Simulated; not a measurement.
Nudged elastic band of Ti16H (part 2 of 2)

Continued. System: Ti16H (defect cell, 17 atoms in the cell). Method: DFT PBE, scalar-relativistic, plane waves, PAW, no spin polarisation; cutoff 420 eV, 4×4×4 k-mesh, Gaussian smearing of 0.1 eV. The structure derives from an entry of the Crystallography Open Database. It belongs to a series of runs on one base structure; here: climbing-image band for the jump of H by 1.14 A.

Geometry of the input (Å; fractional positions):
```
6.5110  0.0000  0.0000
0.0000  6.5110  0.0000
0.0000  0.0000  6.5110
Ti 0.0080  -0.0307  -0.0000
Ti 0.4919  -0.0307  0.0000
Ti -0.0228  0.5289  -0.0000
Ti 0.0244  0.0284  0.5000
Ti 0.2500  0.2814  0.2398
Ti 0.5229  0.5289  -0.0000
Ti 0.4756  0.0285  0.5000
Ti 0.7500  0.2248  0.2239
Ti -0.0298  0.4747  0.5000
Ti 0.2500  0.7243  0.2739
Ti 0.2500  0.2814  0.7602
Ti 0.5298  0.4747  0.5000
Ti 0.7500  0.7752  0.2815
Ti 0.7500  0.2248  0.7761
Ti 0.2500  0.7244  0.7261
Ti 0.7500  0.7752  0.7185
H  0.2500  0.1237  -0.0000
```

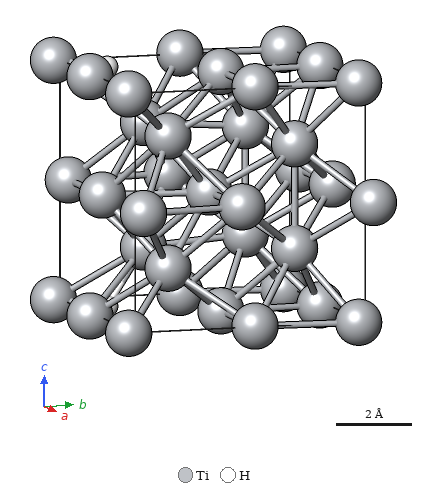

*The starting structure (ball-and-stick view of the cell of the calculation, seen slightly off an axis). An atom can appear more than once, as a periodic image.*

## Output, continued
```
--- Forces (eV/Å), atoms counted from 1 ---
  atom   1  Ti    -0.01120830     0.00654186    -0.00656443
  atom   2  Ti     0.01122823     0.00654210    -0.00654309
  atom   3  Ti    -0.01280767     0.00017550     0.00522144
  atom   4  Ti    -0.01281301    -0.00520368    -0.00016384
  atom   5  Ti     0.00000351    -0.01716423    -0.01561140
  atom   6  Ti     0.01281913     0.00017550     0.00522216
  atom   7  Ti     0.01282403    -0.00521073    -0.00016640
  atom   8  Ti     0.00000888     0.00305492     0.00900601
  atom   9  Ti    -0.00009040    -0.00616048     0.00616842
  atom  10  Ti    -0.00000365     0.00667751    -0.00668887
  atom  11  Ti     0.00001078    -0.01207265     0.01208043
  atom  12  Ti     0.00008454    -0.00616693     0.00617426
  atom  13  Ti    -0.00002658    -0.00168687     0.00170650
  atom  14  Ti     0.00000082     0.01411902    -0.01412891
  atom  15  Ti     0.00000048     0.01559585     0.01719258
  atom  16  Ti     0.00000267    -0.00901907    -0.00307775
  atom  17  H     -0.00003338     0.00980957    -0.00983427
  max |Σ_I F_I| component: 7.19e-6 eV/Å
--- Band table (eV; the first three rows and the last of 32) ---
  k-point 0: bands = ["-43.2262", "-43.1754", "-43.1443", "-43.1307", "-43.1190", "-43.1010", "-43.0928", "-43.0875", "-43.0819", "-43.0747", "-43.0576", "-43.0363", "-43.0157", "-42.9936", "-42.9916", "-42.9593", "-19.7863", "-19.7751", "-19.7503", "-19.7455", "-19.7317", "-19.7083", "-19.5916", "-19.5843", "-19.5754", "-19.5684", "-19.5379", "-19.5215", "-19.5113", "-19.4895", "-19.4746", "-19.4629", "-19.4571", "-19.4263", "-19.3821", "-19.3790", "-19.3637", "-19.3539", "-19.3518", "-19.3446", "-19.3334", "-19.3168", "-19.3011", "-19.2934", "-19.2856", "-19.2799", "-19.2580", "-19.2494", "-19.2450", "-19.2365", "-19.2224", "-19.2193", "-19.2047", "-19.2019", "-19.1873", "-19.1818", "-19.1178", "-19.1119", "-19.1017", "-19.0917", "-19.0787", "-19.0768", "-19.0528", "-19.0110", "6.4399", "8.2436", "10.1392", "10.1568", "10.4354", "10.7858", "10.8198", "10.9053", "11.0275", "11.0571", "11.0773", "11.2001", "11.2263", "11.2680", "11.5672", "11.9861", "12.1267", "12.3514", "12.4706", "12.5497", "12.6169", "12.6926", "12.7106", "12.7340", "12.8163", "12.9679", "12.9826", "13.0094", "13.0709", "13.2474", "13.3797", "13.5067", "13.6945", "13.8212", "13.8952", "13.9211", "14.0166", "14.0977", "14.1524", "14.1637", "14.2066", "14.2368", "14.2997", "14.3199", "14.3481", "14.3834", "14.4173", "14.5420", "14.5511", "14.6620", "14.7219", "14.8378"]
  k-point 1: bands = ["-43.2111", "-43.1870", "-43.1458", "-43.1378", "-43.1181", "-43.1014", "-43.0968", "-43.0864", "-43.0804", "-43.0751", "-43.0538", "-43.0400", "-43.0100", "-42.9932", "-42.9893", "-42.9615", "-19.7512", "-19.7264", "-19.7094", "-19.7020", "-19.6806", "-19.6495", "-19.6444", "-19.6322", "-19.6199", "-19.6145", "-19.5980", "-19.5835", "-19.5348", "-19.5234", "-19.4842", "-19.4533", "-19.4404", "-19.4253", "-19.4064", "-19.3936", "-19.3781", "-19.3668", "-19.3431", "-19.3361", "-19.3255", "-19.3140", "-19.2993", "-19.2883", "-19.2783", "-19.2576", "-19.2467", "-19.2393", "-19.2323", "-19.2195", "-19.2132", "-19.1996", "-19.1822", "-19.1755", "-19.1631", "-19.1611", "-19.1378", "-19.1277", "-19.1235", "-19.1001", "-19.0953", "-19.0749", "-19.0562", "-19.0263", "6.5829", "8.4244", "9.3287", "10.3999", "10.5090", "10.6767", "10.8738", "11.0277", "11.1390", "11.3267", "11.3817", "11.4136", "11.4630", "11.6608", "11.8222", "11.9231", "11.9678", "12.0999", "12.2757", "12.4734", "12.5336", "12.5852", "12.6881", "12.7414", "12.7874", "12.8751", "12.9241", "13.0559", "13.1213", "13.2339", "13.2841", "13.4049", "13.4598", "13.5748", "13.6535", "13.6907", "13.7690", "13.8046", "13.8544", "13.9297", "13.9582", "14.0038", "14.0445", "14.1415", "14.2060", "14.2643", "14.6419", "14.7102", "14.9556", "14.9934", "15.0402", "15.0618"]
  k-point 2: bands = ["-43.2099", "-43.1890", "-43.1465", "-43.1357", "-43.1181", "-43.1011", "-43.0972", "-43.0871", "-43.0817", "-43.0745", "-43.0547", "-43.0352", "-43.0145", "-42.9931", "-42.9874", "-42.9618", "-19.7427", "-19.7367", "-19.7010", "-19.6870", "-19.6731", "-19.6647", "-19.6458", "-19.6373", "-19.6213", "-19.6042", "-19.5836", "-19.5802", "-19.5589", "-19.5231", "-19.4975", "-19.4718", "-19.4566", "-19.4338", "-19.4170", "-19.3922", "-19.3719", "-19.3530", "-19.3447", "-19.3336", "-19.3262", "-19.3100", "-19.3000", "-19.2867", "-19.2694", "-19.2563", "-19.2479", "-19.2393", "-19.2305", "-19.2104", "-19.2027", "-19.1830", "-19.1744", "-19.1690", "-19.1587", "-19.1478", "-19.1409", "-19.1297", "-19.1242", "-19.1044", "-19.0988", "-19.0889", "-19.0616", "-19.0423", "6.5840", "8.4197", "9.3364", "10.4214", "10.5494", "10.6960", "10.8876", "11.1012", "11.1838", "11.2348", "11.2730", "11.4412", "11.4855", "11.5670", "11.7043", "11.8611", "11.9127", "12.0426", "12.3160", "12.3431", "12.4630", "12.6252", "12.7500", "12.8128", "12.8903", "13.0621", "13.1500", "13.1910", "13.2024", "13.2847", "13.3522", "13.3786", "13.4583", "13.4787", "13.4902", "13.5897", "13.6794", "13.7220", "13.7849", "13.9176", "13.9568", "13.9841", "14.0555", "14.2065", "14.2617", "14.2860", "14.6919", "14.7761", "14.8282", "14.8605", "14.9478", "15.0375"]
  k-point 31: bands = ["-43.2159", "-43.1750", "-43.1601", "-43.1317", "-43.1256", "-43.0965", "-43.0930", "-43.0888", "-43.0818", "-43.0644", "-43.0582", "-43.0357", "-43.0146", "-42.9939", "-42.9897", "-42.9625", "-19.7381", "-19.7342", "-19.7089", "-19.6995", "-19.6774", "-19.6597", "-19.6538", "-19.6449", "-19.6255", "-19.6092", "-19.5705", "-19.5557", "-19.5472", "-19.5379", "-19.5329", "-19.4839", "-19.4337", "-19.4035", "-19.3872", "-19.3722", "-19.3629", "-19.3565", "-19.3540", "-19.3254", "-19.3214", "-19.3073", "-19.3055", "-19.2878", "-19.2683", "-19.2570", "-19.2506", "-19.2361", "-19.2290", "-19.2235", "-19.2114", "-19.1942", "-19.1868", "-19.1764", "-19.1662", "-19.1511", "-19.1331", "-19.1285", "-19.1257", "-19.1127", "-19.0985", "-19.0902", "-19.0701", "-19.0292", "6.6270", "8.4276", "9.3609", "10.4116", "10.5386", "10.6970", "10.7872", "11.2043", "11.2345", "11.2998", "11.3380", "11.3678", "11.4321", "11.5543", "11.7212", "11.8399", "11.9084", "12.0383", "12.4035", "12.5811", "12.7290", "12.7767", "12.7873", "12.8399", "12.8495", "12.8767", "12.9653", "13.0150", "13.0360", "13.0742", "13.1209", "13.1927", "13.3794", "13.4060", "13.5491", "13.5861", "13.7264", "13.7412", "13.8821", "13.9141", "14.0294", "14.0834", "14.0911", "14.1449", "14.1563", "14.2817", "14.6561", "14.7480", "14.7597", "14.8222", "14.9351", "15.1218"]
this run last wrote the band of iteration 8 to [file]
--- NEB band (7 images, 8 band iterations, 296 SCF iterations) ---
  forward barrier  = 0.178666 eV
  backward barrier = 0.178666 eV
  lagrangian_above_aufbau_ev (what the smearing adds, to first order; not taken off the barriers): saddle image -0.062703 eV, end points -0.068844 and -0.068844 eV
  climbing image's point = of an order that was not read
  energies are F+E_penalty+E_count in eV, relative to image 0
  image     s (Å)  Δ vs image 0  max|band force component| (eV/Å)
      0    0.0000      0.000000                                 —
      1    0.4374      0.023334                          9.465e-3
      2    0.8745      0.089426                          2.350e-2
  *   3    1.3116      0.178666                          1.719e-2
      4    1.7487      0.089440                          2.348e-2
      5    2.1859      0.023349                          9.453e-3
      6    2.6234      0.000000                                 —
  climbing-image geometry (image 3):
  cell:  # Å, volume = 276.0230 Å³
    - [6.5110110518, 0.0, 0.0]
    - [0.0, 6.5110110518, 0.0]
    - [0.0, 0.0, 6.5110110518]
  atoms:
    - { symbol: Ti, position: [-0.01858387918654091, -0.024845172111360846, 0.024836789766618222] }
    - { symbol: Ti, position: [0.5185886361198242, -0.024848353974824166, 0.024836836396319797] }
    - { symbol: Ti, position: [-0.00036646748211446905, 0.5274658656244794, -0.027303043646928454] }
    - { symbol: Ti, position: [-0.0003455063453902523, 0.027313037415820408, 0.4725435635021152] }
    - { symbol: Ti, position: [0.2500032286770482, 0.27578484122956104, 0.22358218517270864] }
    - { symbol: Ti, position: [0.5003710109574911, 0.5274686465340649, -0.027301726229938893] }
    - { symbol: Ti, position: [0.5003502376229924, 0.02730971649824936, 0.472542533738092] }
    - { symbol: Ti, position: [0.7500010267385181, 0.28074196371540155, 0.22468843315476159] }
    - { symbol: Ti, position: [-0.00018345359609975997, 0.47766702908366865, 0.5223209433609082] }
    - { symbol: Ti, position: [0.250000127837426, 0.7275675554690619, 0.27243373716376684] }
    - { symbol: Ti, position: [0.25000443916360204, 0.23523387646351296, 0.7647859050889054] }
    - { symbol: Ti, position: [0.5001887297630061, 0.4776710300290881, 0.5223193405208574] }
    - { symbol: Ti, position: [0.750006145995157, 0.7206171030439104, 0.27940086275444276] }
    - { symbol: Ti, position: [0.7500000737133624, 0.22641095429528882, 0.7735906819090758] }
    - { symbol: Ti, position: [0.2500010734242539, 0.7764037345382472, 0.7242143271788188] }
    - { symbol: Ti, position: [0.7500040018969082, 0.7753088731539806, 0.7192422587968379] }
    - { symbol: H, position: [0.25000322510055534, 0.03572863229184962, -0.03574479252736134] }
```

## The last band as extended XYZ (Å, eV, eV/Å)
```
17
Lattice="6.5110 0.0000 0.0000 0.0000 6.5110 0.0000 0.0000 0.0000 6.5110" Properties=species:S:1:pos:R:3:forces:R:3 image=0 energy=-40010.30857
Ti    0.0522   -0.2000   -0.0001   -0.0005  -0.0014   0.0004
Ti    3.2029   -0.1996    0.0001    0.0027  -0.0017   0.0000
Ti   -0.1487    3.4435    0.0000    0.0005  -0.0013   0.0000
Ti    0.1590    0.1851    3.2556    0.0022   0.0008  -0.0005
Ti    1.6276    1.8323    1.5611    0.0006   0.0027   0.0033
Ti    3.4044    3.4436    0.0000   -0.0013  -0.0019   0.0002
Ti    3.0969    0.1855    3.2555   -0.0031   0.0003  -0.0001
Ti    4.8835    1.4636    1.4579   -0.0007  -0.0016  -0.0021
Ti   -0.1941    3.0910    3.2555   -0.0002   0.0016   0.0000
Ti    1.6278    4.7162    1.7836    0.0003   0.0011  -0.0002
Ti    1.6277    1.8323    4.9497    0.0006   0.0032  -0.0024
Ti    3.4496    3.0910    3.2555    0.0002   0.0015  -0.0003
Ti    4.8832    5.0474    1.8330   -0.0003  -0.0018  -0.0014
Ti    4.8835    1.4636    5.0533   -0.0008  -0.0014   0.0015
Ti    1.6279    4.7163    4.7274    0.0002   0.0005   0.0001
Ti    4.8831    5.0474    4.6780   -0.0001  -0.0013   0.0015
H     1.6276    0.8053   -0.0001   -0.0003   0.0008   0.0002
17
Lattice="6.5110 0.0000 0.0000 0.0000 6.5110 0.0000 0.0000 0.0000 6.5110" Properties=species:S:1:pos:R:3:forces:R:3 image=1 energy=-40010.28524
Ti   -0.0284   -0.2189    0.0191    0.0041  -0.0059  -0.0151
Ti    3.2839   -0.2189    0.0191   -0.0041  -0.0059  -0.0151
Ti   -0.0804    3.4876   -0.0564   -0.0162  -0.0042   0.0194
Ti    0.0775    0.2166    3.2114    0.0158   0.0009   0.0159
Ti    1.6278    1.8006    1.4957    0.0000  -0.0071  -0.0027
Ti    3.3360    3.4876   -0.0564    0.0162  -0.0042   0.0194
Ti    3.1780    0.2166    3.2115   -0.0158   0.0009   0.0159
Ti    4.8833    1.6093    1.4080    0.0000  -0.0461  -0.0036
Ti   -0.1117    3.0386    3.2967   -0.0140  -0.0012  -0.0180
Ti    1.6278    4.7630    1.8074    0.0000   0.0036  -0.0030
Ti    1.6278    1.7332    5.0156    0.0000   0.0288   0.0004
Ti    3.3673    3.0386    3.2967    0.0140  -0.0013  -0.0180
Ti    4.8833    4.9010    1.8586    0.0000   0.0420   0.0082
Ti    4.8833    1.5031    5.0949    0.0000   0.0098   0.0000
Ti    1.6278    4.8156    4.6572    0.0000  -0.0316   0.0003
Ti    4.8833    5.0013    4.6265    0.0000  -0.0115  -0.0058
H     1.6278    0.6401    0.0106    0.0000   0.0331   0.0019
17
Lattice="6.5110 0.0000 0.0000 0.0000 6.5110 0.0000 0.0000 0.0000 6.5110" Properties=species:S:1:pos:R:3:forces:R:3 image=2 energy=-40010.21915
Ti   -0.0839   -0.2017    0.0927    0.0128  -0.0300  -0.0442
Ti    3.3394   -0.2017    0.0927   -0.0128  -0.0300  -0.0442
Ti   -0.0223    3.4687   -0.1356   -0.0106   0.0158   0.0255
Ti    0.0155    0.2041    3.1227    0.0079   0.0123   0.0256
Ti    1.6278    1.7837    1.4573    0.0000  -0.0107   0.0038
Ti    3.2779    3.4687   -0.1356    0.0106   0.0158   0.0255
Ti    3.2400    0.2041    3.1227   -0.0079   0.0123   0.0256
Ti    4.8833    1.7653    1.4244    0.0000  -0.0562  -0.0271
Ti   -0.0435    3.0603    3.3630   -0.0190  -0.0327  -0.0295
Ti    1.6278    4.7568    1.7953    0.0000   0.0123   0.0001
Ti    1.6278    1.5832    5.0045    0.0000   0.0186   0.0129
Ti    3.2990    3.0603    3.3630    0.0190  -0.0327  -0.0295
Ti    4.8833    4.7471    1.8383    0.0000   0.0469   0.0128
Ti    4.8833    1.4894    5.0744    0.0000   0.0206   0.0185
Ti    1.6278    4.9547    4.6494    0.0000  -0.0527  -0.0338
Ti    4.8833    5.0195    4.6474    0.0000  -0.0314  -0.0334
H     1.6278    0.5027   -0.0100    0.0000   0.1219   0.0912
17
Lattice="6.5110 0.0000 0.0000 0.0000 6.5110 0.0000 0.0000 0.0000 6.5110" Properties=species:S:1:pos:R:3:forces:R:3 image=4 energy=-40010.21913
Ti   -0.0838   -0.0927    0.2017    0.0128   0.0442   0.0300
Ti    3.3393   -0.0927    0.2017   -0.0128   0.0442   0.0300
Ti    0.0154    3.3884   -0.2041    0.0078  -0.0256  -0.0123
Ti   -0.0222    0.1357    3.0424   -0.0106  -0.0255  -0.0158
Ti    1.6278    1.8617    1.5562    0.0000   0.0338   0.0526
Ti    3.2402    3.3884   -0.2041   -0.0078  -0.0256  -0.0123
Ti    3.2777    0.1356    3.0424    0.0106  -0.0255  -0.0158
Ti    4.8833    1.8635    1.4915    0.0000   0.0334   0.0315
Ti   -0.0435    3.1479    3.4507   -0.0190   0.0294   0.0327
Ti    1.6278    4.7157    1.7542    0.0000  -0.0001  -0.0123
Ti    1.6278    1.5066    4.9279    0.0000  -0.0130  -0.0186
Ti    3.2990    3.1480    3.4507    0.0190   0.0295   0.0327
Ti    4.8833    4.6728    1.7640    0.0000  -0.0128  -0.0468
Ti    4.8833    1.4365    5.0217    0.0000  -0.0185  -0.0207
Ti    1.6278    5.0536    4.7273    0.0000  -0.0038   0.0106
Ti    4.8833    5.0866    4.7456    0.0000   0.0271   0.0561
H     1.6278    0.0099   -0.5029    0.0000  -0.0911  -0.1218
17
Lattice="6.5110 0.0000 0.0000 0.0000 6.5110 0.0000 0.0000 0.0000 6.5110" Properties=species:S:1:pos:R:3:forces:R:3 image=5 energy=-40010.28522
Ti   -0.0284   -0.0192    0.2189    0.0041   0.0151   0.0059
Ti    3.2839   -0.0192    0.2189   -0.0041   0.0151   0.0059
Ti    0.0775    3.2996   -0.2166    0.0158  -0.0159  -0.0009
Ti   -0.0804    0.0564    3.0234   -0.0162  -0.0194   0.0042
Ti    1.6278    1.8539    1.6954    0.0000  -0.0003   0.0316
Ti    3.1781    3.2996   -0.2166   -0.0158  -0.0159  -0.0009
Ti    3.3359    0.0564    3.0234    0.0162  -0.0194   0.0042
Ti    4.8833    1.8845    1.5097    0.0000   0.0058   0.0115
Ti   -0.1118    3.2143    3.4724   -0.0140   0.0180   0.0012
Ti    1.6278    4.7036    1.7480    0.0000   0.0030  -0.0036
Ti    1.6278    1.4954    4.7779    0.0000  -0.0004  -0.0288
Ti    3.3673    3.2142    3.4724    0.0140   0.0180   0.0013
Ti    4.8833    4.6524    1.6101    0.0000  -0.0082  -0.0420
Ti    4.8833    1.4161    5.0079    0.0000   0.0000  -0.0098
Ti    1.6278    5.0153    4.7104    0.0000   0.0027   0.0071
Ti    4.8833    5.1030    4.9017    0.0000   0.0036   0.0461
H     1.6278   -0.0106   -0.6401    0.0000  -0.0018  -0.0331
17
Lattice="6.5110 0.0000 0.0000 0.0000 6.5110 0.0000 0.0000 0.0000 6.5110" Properties=species:S:1:pos:R:3:forces:R:3 image=6 energy=-40010.30857
Ti    0.0522   -0.0001    0.2000   -0.0005   0.0004   0.0014
Ti    3.2029    0.0001    0.1996    0.0027   0.0000   0.0017
Ti    0.1590    3.2556   -0.1851    0.0022  -0.0005  -0.0008
Ti   -0.1487    0.0000    3.0675    0.0005   0.0000   0.0013
Ti    1.6278    1.7836    1.7948    0.0003  -0.0002  -0.0011
Ti    3.0969    3.2555   -0.1855   -0.0031  -0.0001  -0.0003
Ti    3.4044    0.0000    3.0674   -0.0013   0.0002   0.0019
Ti    4.8832    1.8330    1.4636   -0.0003  -0.0014   0.0018
Ti   -0.1941    3.2555    3.4200   -0.0002   0.0000  -0.0016
Ti    1.6279    4.7274    1.7947    0.0002   0.0001  -0.0005
Ti    1.6276    1.5611    4.6787    0.0006   0.0033  -0.0027
Ti    3.4496    3.2555    3.4200    0.0002  -0.0003  -0.0015
Ti    4.8831    4.6780    1.4636   -0.0001   0.0015   0.0013
Ti    4.8835    1.4579    5.0474   -0.0007  -0.0021   0.0016
Ti    1.6277    4.9497    4.6787    0.0006  -0.0024  -0.0032
Ti    4.8835    5.0533    5.0474   -0.0008   0.0015   0.0014
H     1.6276   -0.0001   -0.8053   -0.0003   0.0002  -0.0008
```

Cost: a run of the PBE path search behind this (17 atoms in its input) needed 28 min on 4 threads of Arm Neoverse V2, with a peak memory of 4.1 GiB. Launch command: `dft run input.yaml --threads 4 --pin off --max-ram 10240MiB --backend cpu --events-out ev --progress --plain --runs-dir out`. The host was shared, and the program was a development build.
